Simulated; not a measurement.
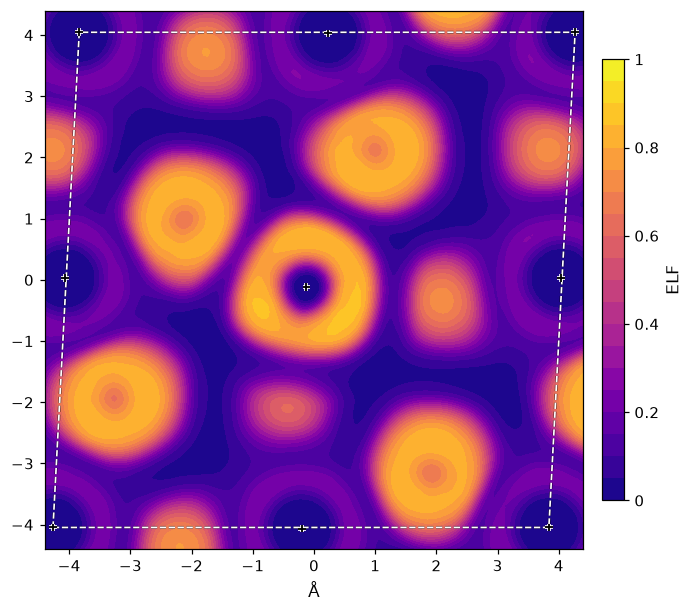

The electron localisation function on a plane through atoms (crosses mark nuclei in the plane).

These are results of DFT PBE, scalar-relativistic, plane waves, PAW, not measurements.

Candidates:
A. YIn$_{15}$O$_{24}$ (cell with a defect), a = 8.10 Å, b = 8.10 Å, c = 8.10 Å, α = 86.97°, β = 86.97°, γ = 86.97°. 
B. LaIn$_{15}$O$_{24}$ (cell with a defect), a = 8.10 Å, b = 8.10 Å, c = 8.10 Å, α = 86.97°, β = 86.97°, γ = 86.97°. 
C. Al$_{17}$ZnN$_{18}$ (cell with a defect), a = 7.39 Å, b = 7.39 Å, c = 7.39 Å, α = 78.93°, β = 78.93°, γ = 78.93°. Spin-polarised.

Which candidate gave the map?

Candidate B: LaIn$_{15}$O$_{24}$ on the (100) plane of the calculation cell, which holds La and In.

Cost: 3 timed runs behind this (PBE relaxation; inputs of 36 to 40 atoms) needed 32 to 55 s of wall time each, on 8 threads of Arm Neoverse V1 or Arm Neoverse V2. The hosts were shared, so the times are rough. The program was a development build.
